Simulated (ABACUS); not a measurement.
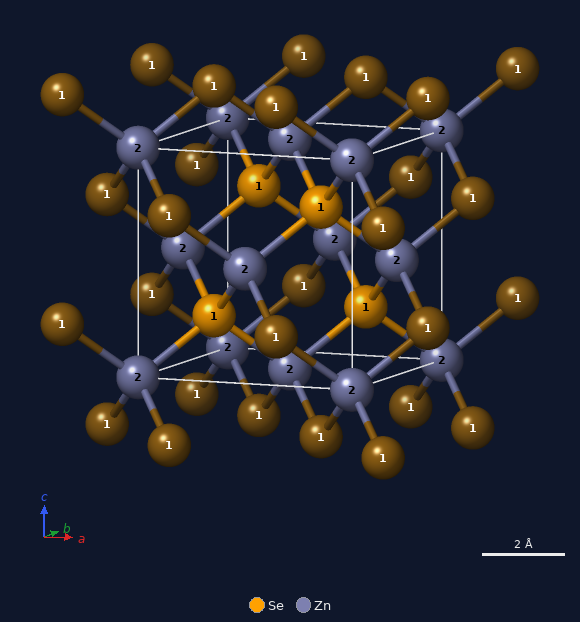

*The structure as given in the input (ball-and-stick view of the cell 4 times as large as that of the calculation, set on its symmetry axes, seen slightly off an axis; neighbours outside the cell are drawn fainter; atoms are numbered from 1 in the order of the input).*

## ZnSe: geometry relaxation (part 1 of 2)

ZnSe (F-43m, 2 atoms in the cell), computed with Kohn-Sham DFT of a periodic cell, HLE16, SG15 ONCV 1.2 PBE, no spin polarisation (ABACUS 3.10.1).

The structure derives from an entry of the Crystallography Open Database.

## Input
```
INPUT_PARAMETERS
suffix              ZnSe
calculation         cell-relax
basis_type          pw
pseudo_dir          ./
symmetry            1
dft_functional      GGA_XC_HLE16
ecutwfc             87
pseudo_rcut         10
nspin               1
nbands              17
ks_solver           dav
smearing_method     fd
smearing_sigma      0.00367493
scf_thr             1e-08
scf_nmax            100
mixing_type         broyden
mixing_beta         0.7
cal_force           1
cal_stress          1
relax_nmax          60
force_thr_ev        0.01
relax_method        cg
out_stru            1
stress_thr          1
kpar                4
```

## File STRU
```
ATOMIC_SPECIES
Se 78.9710 Se_ONCV_PBE-1.2.upf
Zn 65.3800 Zn_ONCV_PBE-1.2.upf

LATTICE_CONSTANT
1.8897261246

LATTICE_VECTORS
0.0000000000 2.8338000000 2.8338000000
2.8338000000 0.0000000000 2.8338000000
2.8338000000 2.8338000000 0.0000000000

ATOMIC_POSITIONS
Direct

Se
0.0
1
0.7500000000 0.7500000000 0.7500000000 1 1 1

Zn
0.0
1
0.0000000000 0.0000000000 0.0000000000 1 1 1
```

## File KPT
```
K_POINTS
0
Gamma
6 6 6 0 0 0
```

Command:
```bash
OMP_NUM_THREADS=1 mpirun -np 4 abacus > log
```

## The program's output
```
ABACUS v3.10.1

               Atomic-orbital Based Ab-initio Computation at UStc

 ------------------------------------------------------------------------------------

 READING GENERAL INFORMATION
                           global_out_dir = OUT.ZnSe/
                           global_in_card = INPUT
                               pseudo_dir = ./
                              orbital_dir =
                                    DSIZE = 4
                                    GSIZE = 1

 READING UNITCELL INFORMATION
                                    ntype = 2
                  lattice constant (Bohr) = 1.88973
              lattice constant (Angstrom) = 1

 READING ATOM TYPE 1
                               atom label = Se
                      L=0, number of zeta = 1
                      L=1, number of zeta = 1
                      L=2, number of zeta = 1
             number of atom for this type = 1

 READING ATOM TYPE 2
                               atom label = Zn
                      L=0, number of zeta = 1
                      L=1, number of zeta = 1
                      L=2, number of zeta = 1
             number of atom for this type = 1

                        TOTAL ATOM NUMBER = 2
DIRECT COORDINATES
    atom                   x                   y                   z     mag                  vx                  vy                  vz
taud_Se1            0.7500000000        0.7500000000        0.7500000000  0.0000        0.0000000000        0.0000000000        0.0000000000
taud_Zn1            0.0000000000        0.0000000000        0.0000000000  0.0000        0.0000000000        0.0000000000        0.0000000000

                          Volume (Bohr^3) = 307.138
                             Volume (A^3) = 45.5132

 Lattice vectors: (Cartesian coordinate: in unit of a_0)
                   +0             +2.8338             +2.8338
              +2.8338                  +0             +2.8338
              +2.8338             +2.8338                  +0
 Reciprocal vectors: (Cartesian coordinate: in unit of 2 pi/a_0)
            -0.176442           +0.176442           +0.176442
            +0.176442           -0.176442           +0.176442
            +0.176442           +0.176442           -0.176442
 The esolver type has been set to : ksdft_pw

                PAO radial cut off (Bohr) = 10

 Read in pseudopotential file is Se_ONCV_PBE-1.2.upf
                     pseudopotential type = NC
          exchange-correlation functional = PBE
                 nonlocal core correction = 0
                        valence electrons = 6
                                     lmax = 2
                           number of zeta = 0
                     number of projectors = 6
                           L of projector = 0
                           L of projector = 0
                           L of projector = 1
                           L of projector = 1
                           L of projector = 2
                           L of projector = 2
 XC functional updated to : GGA_XC_HLE16
          exchange-correlation functional = GGA_XC_HLE16
                PAO radial cut off (Bohr) = 10

 Read in pseudopotential file is Zn_ONCV_PBE-1.2.upf
                     pseudopotential type = NC
          exchange-correlation functional = PBE
                 nonlocal core correction = 0
                        valence electrons = 20
                                     lmax = 2
                           number of zeta = 0
                     number of projectors = 6
                           L of projector = 0
                           L of projector = 0
                           L of projector = 1
                           L of projector = 1
                           L of projector = 2
                           L of projector = 2
 XC functional updated to : GGA_XC_HLE16
          exchange-correlation functional = GGA_XC_HLE16
     initial pseudo atomic orbital number = 0

 SETUP THE ELECTRONS NUMBER
            electron number of element Se = 6
      total electron number of element Se = 6
            electron number of element Zn = 20
      total electron number of element Zn = 20
            AUTOSET number of electrons:  = 26
                           occupied bands = 13
                                   NBANDS = 17
                                   NLOCAL = 18

%%%%%%%%%%%%%%%%%%%%%%%%%%%%%%%%%%%%%%%%%%%%%%%%%%%%%%%%%%%%%%%%%%%%%%%%%%%%%%%%%%%%%%%%%%%%%%%%%%%%%%%%%%
 Warning: the number of valence electrons in pseudopotential > 12 for Zn: [Ar] 3d10 4s2
 Pseudopotentials with additional electrons can yield (more) accurate outcomes, but may be less efficient.
 If you're confident that your chosen pseudopotential is appropriate, you can safely ignore this warning.
%%%%%%%%%%%%%%%%%%%%%%%%%%%%%%%%%%%%%%%%%%%%%%%%%%%%%%%%%%%%%%%%%%%%%%%%%%%%%%%%%%%%%%%%%%%%%%%%%%%%%%%%%%

 SETUP THE PLANE WAVE BASIS
 energy cutoff for charge/potential (unit:Ry) = 348
            fft grid for charge/potential = [ 45, 45, 45 ]
                        fft grid division = [ 1, 1, 1 ]
        big fft grid for charge/potential = [ 45, 45, 45 ]
                                     nbxx = 91125
                                     nrxx = 91125

 SETUP PLANE WAVES FOR CHARGE/POTENTIAL
                    number of plane waves = 33775
                         number of sticks = 1381

 PARALLEL PW FOR CHARGE/POTENTIAL
     PROC   COLUMNS(POT)             PW
        1           1381          33775
 --------------- sum -------------------
        1           1381          33775
                            number of |g| = 339
                                  max |g| = 31.4741
                                  min |g| = 0

----------- Double Check Mixing Parameters Begin ------------
mixing_type: broyden
mixing_beta: 0.7
mixing_gg0: 1
mixing_gg0_min: 0.1
mixing_ndim: 8
----------- Double Check Mixing Parameters End ------------

 LATTICE VECTORS: (CARTESIAN COORDINATE: IN UNIT OF A0)
                   +0             +2.8338             +2.8338
              +2.8338                  +0             +2.8338
              +2.8338             +2.8338                  +0
                       right hand lattice = 1
                                   NORM_A = 4.0076
                                   NORM_B = 4.0076
                                   NORM_C = 4.0076
                           ALPHA (DEGREE) = 60
                           BETA  (DEGREE) = 60
                           GAMMA (DEGREE) = 60

 The lattice vectors have been changed (STRU_SIMPLE.cif)

(for optimal symmetric configuration:)
                             BRAVAIS TYPE = 3
                     BRAVAIS LATTICE NAME = 03. Cubic F (face-centered)
                                    ibrav = 3
                                    IBRAV = 3
                                  BRAVAIS = FACE CENTERED CUBIC
                       LATTICE CONSTANT A = 5.6676
Original cell was already a primitive cell.
                        ROTATION MATRICES = 48
              PURE POINT GROUP OPERATIONS = 24
                   SPACE GROUP OPERATIONS = 24
                                       C2 = 3
                                       C3 = 8
                                       C4 = 0
                                       C6 = 0
                                       S1 = 6
                                       S3 = 0
                                       S4 = 6
                                       S6 = 0
                              POINT GROUP = T_d
                                       C2 = 3
                                       C3 = 8
                                       C4 = 0
                                       C6 = 0
                                       S1 = 6
                                       S3 = 0
                                       S4 = 6
                                       S6 = 0
               POINT GROUP IN SPACE GROUP = T_d

 SETUP K-POINTS
                                    nspin = 1
                   Input type of k points = Monkhorst-Pack(Gamma)
                                   nkstot = 216
                       right hand lattice = 1
(for reciprocal lattice: )
                             BRAVAIS TYPE = 2
                     BRAVAIS LATTICE NAME = 02. Cubic I (body-centered)
                                    ibrav = 2
                       right hand lattice = 1
(for k-lattice: )
                             BRAVAIS TYPE = 2
                     BRAVAIS LATTICE NAME = 02. Cubic I (body-centered)
                                    ibrav = 2
                       right hand lattice = 1
                        ROTATION MATRICES = 48
                               nkstot_ibz = 16
K-POINTS REDUCTION ACCORDING TO SYMMETRY
     IBZ    DIRECT_X    DIRECT_Y    DIRECT_Z  WEIGHT  ibz2bz
       1  0.00000000  0.00000000  0.00000000  0.0046       0
       2  0.16666667  0.16666667  0.16666667  0.0370       1
       3  0.33333333  0.33333333  0.33333333  0.0370       2
       4  0.50000000  0.50000000  0.50000000  0.0185       3
       5  0.16666667  0.16666667  0.00000000  0.0278       7
       6  0.33333333  0.33333333  0.16666667  0.1111       8
       7  0.50000000  0.50000000  0.33333333  0.1111       9
       8  0.50000000  0.33333333  0.33333333  0.1111      10
       9  0.33333333  0.16666667  0.16666667  0.0556      11
      10  0.33333333  0.33333333  0.00000000  0.0278      14
      11  0.50000000  0.50000000  0.16666667  0.1111      15
      12 -0.33333333  0.33333333  0.33333333  0.0556      16
      13  0.50000000  0.50000000  0.00000000  0.0139      21
      14  0.50000000  0.33333333  0.16666667  0.1111      51
      15  0.50000000  0.33333333 -0.33333333  0.1111      52
      16  0.50000000  0.33333333 -0.16666667  0.0556      58

                               nkstot now = 16
[... K-POINTS DIRECT COORDINATES: 16 rows ...]

           k-point number in this process = 4
       minimum distributed K point number = 4
[... stars of the k points ...]

[... K-POINTS CARTESIAN COORDINATES: 4 rows ...]

[... K-POINTS DIRECT COORDINATES: 4 rows ...]

 SETUP PLANE WAVES FOR WAVE FUNCTIONS
     energy cutoff for wavefunc (unit:Ry) = 87
              fft grid for wave functions = [ 45, 45, 45 ]
                    number of plane waves = 4957
                         number of sticks = 379

 PARALLEL PW FOR WAVE FUNCTIONS
     PROC   COLUMNS(POT)             PW
        1            379           4957
 --------------- sum -------------------
        1            379           4957

 SETUP NONLOCAL PSEUDOPOTENTIALS IN PLANE WAVE BASIS
 Se non-local projectors:
 projector 1 L=0
 projector 2 L=0
 projector 3 L=1
 projector 4 L=1
 projector 5 L=2
 projector 6 L=2
 Zn non-local projectors:
 projector 1 L=0
 projector 2 L=0
 projector 3 L=1
 projector 4 L=1
 projector 5 L=2
 projector 6 L=2
      TOTAL NUMBER OF NONLOCAL PROJECTORS = 36

 Init Non-Local PseudoPotential table :
 Init Non-Local-Pseudopotential done.

                                     npwx = 4279

 -------------------------------------------
 STEP OF RELAXATION : 1
 -------------------------------------------
                                 init_chg = atomic

 PW ALGORITHM --------------- ION=   1  ELEC=   1--------------------------------
 Notice: Threshold on eigenvalues was too large.
 hsover_error=0.26 > DRHO=0.221379
 Origin diag ethr = 0.01
 New diag ethr = 0.000851456

 Density error is 0.251921886879
                          Error Threshold = 0.000851456258076
----------------------------------------------------------
     Energy           Rydberg                 eV
----------------------------------------------------------
 E_KohnSham     -429.4117561373      -5842.4466716539
 E_Harris       -422.8848840452      -5753.6440210844
 E_Fermi        0.3552004012         4.8327493883
----------------------------------------------------------

 PW ALGORITHM --------------- ION=   1  ELEC=   2--------------------------------

 Density error is 0.00873306316682
                          Error Threshold = 0.00096893033415
----------------------------------------------------------
     Energy           Rydberg                 eV
----------------------------------------------------------
 E_KohnSham     -429.4529242933      -5843.0067931521
 E_Harris       -430.7582161051      -5860.7661993441
 E_Fermi        0.4380896870         5.9605159778
----------------------------------------------------------

 PW ALGORITHM --------------- ION=   1  ELEC=   3--------------------------------

 Density error is 0.00119313527674
                          Error Threshold = 3.35887044878e-05
----------------------------------------------------------
     Energy           Rydberg                 eV
----------------------------------------------------------
 E_KohnSham     -429.4572782505      -5843.0660317784
 E_Harris       -428.9976688211      -5836.8127246841
 E_Fermi        0.4392887652         5.9768302737
----------------------------------------------------------

 PW ALGORITHM --------------- ION=   1  ELEC=   4--------------------------------

 Density error is 0.00018733270994
                          Error Threshold = 4.58898183362e-06
----------------------------------------------------------
     Energy           Rydberg                 eV
----------------------------------------------------------
 E_KohnSham     -429.4580065470      -5843.0759407611
 E_Harris       -429.4414147290      -5842.8501974952
 E_Fermi        0.4465481289         6.0755989846
----------------------------------------------------------

 PW ALGORITHM --------------- ION=   1  ELEC=   5--------------------------------

 Density error is 1.13936262896e-05
                          Error Threshold = 7.20510422846e-07
----------------------------------------------------------
     Energy           Rydberg                 eV
----------------------------------------------------------
 E_KohnSham     -429.4582069216      -5843.0786669973
 E_Harris       -429.4546544089      -5843.0303325816
 E_Fermi        0.4509063301         6.1348953541
----------------------------------------------------------

 PW ALGORITHM --------------- ION=   1  ELEC=   6--------------------------------

 Density error is 7.1205976632e-07
                          Error Threshold = 4.38216395753e-08
```
